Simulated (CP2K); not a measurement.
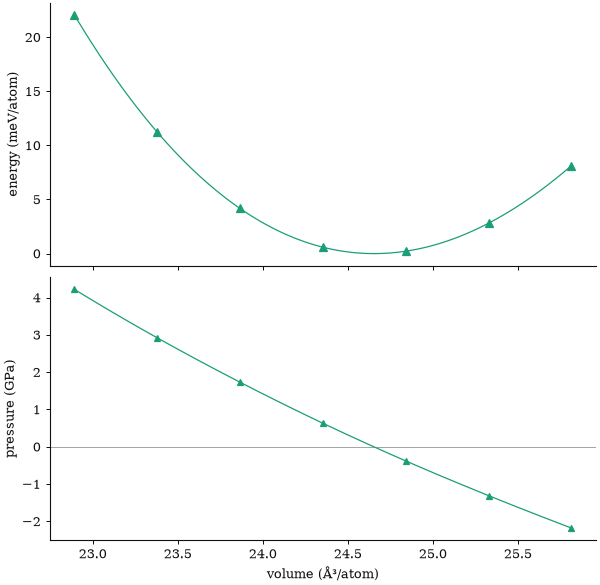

The plot gives the computed energy and pressure against volume for Sc, space group P-1 (No. 2).

Cell as given: a = 3.202 Å, b = 3.216 Å, c = 3.226 Å, α = 61.44°, β = 61.31°, γ = 62.16°; 1 atom.

Calculation (CP2K 2026.2): DFT in Gaussian orbitals with a plane-wave density, no spin polarisation; energies at scaled volumes of the given cell, shape and fractions fixed, counted from the fit's minimum, third-order Birch-Murnaghan fit. Level: PBE.

k mesh 10×10×10; occupations Fermi–Dirac; smearing width 0.05 eV; potentials GTH PBE with UZH TZVP basis; density cutoff 6123 eV; program settings ngrids 4, basis sets Sc TZVP-MOLOPT-PBE-GTH-q11, cutoff ry 450 Ry, rel cutoff ry 60 Ry.

How stiff is the solid, and where is its volume at rest?

A third-order Birch–Murnaghan fit gives V0 = 24.65 Å³/atom, B0 = 50.8 GPa and B′ = 3.1.

What does the pressure do across the range?

It falls from 4.22 GPa at volume 22.89 Å³/atom to −2.18 GPa at 25.81 Å³/atom, and changes sign near 24.66 Å³/atom.

Note: the atomic fractions, and in a volume scan the shape, are frozen while scaling, which makes layered, chain and framework solids too stiff.

The PBE equation of state behind this took 11 min of wall time on one thread of Arm Neoverse V1. The host was shared, so the time is rough.
